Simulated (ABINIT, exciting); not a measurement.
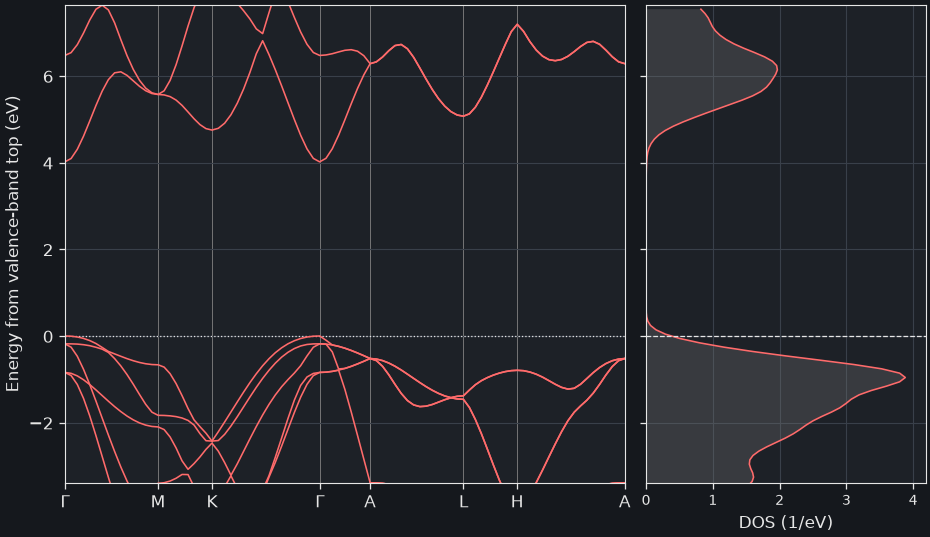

Band structure and density of states. Energies are counted from the top of the valence band. The path runs straight from each named point to the next. The DOS curve is built from the levels of the k mesh with Gaussians 0.55 eV wide, which also blur the band edges; ripples of that width can come from the mesh.

Which system does the plot belong to?
A. rocksalt LaS, space group Fm-3m, 2 atoms in the primitive cell (cubic a = 5.854 Å); PBE+SOC
B. wurtzite AlN, space group P6_3mc (No. 186), 4 atoms in the cell (a = 3.113 Å, c = 4.981 Å (hexagonal axes)); SOGGA
C. Ti, space group P6/mmm, 3 atoms in the cell, volume scaled by a factor 0.88 (a = 4.377 Å, c = 2.708 Å (hexagonal axes)); mPWPW91

B. The bands leave a gap. The gap along this path is 4.02 eV and direct: both edges lie at Γ. The top valence level at Γ is a single band, not degenerate (spin aside). The next level lies only 0.18 eV lower. The top valence band spans 2.4 eV and the lowest conduction band 3.2 eV. A hexagonal (primitive) lattice: the path Γ–M–K–Γ–A–L–H–A runs through the special points of its Brillouin zone.

Computed with ABINIT: SOGGA, JTH PAW PBE v2.0, no spin polarisation, no spin-orbit coupling, 10×10×6 k mesh, 680 eV cutoff.

The PAW data sets were made with another functional. LDA, GGA and most meta-GGA functionals understate gaps.

Wall time: SOGGA band structure in ABINIT (4 atoms), 88 s on one thread of Arm Neoverse V1. Time covers all that its run computed. The hosts were shared with other jobs.
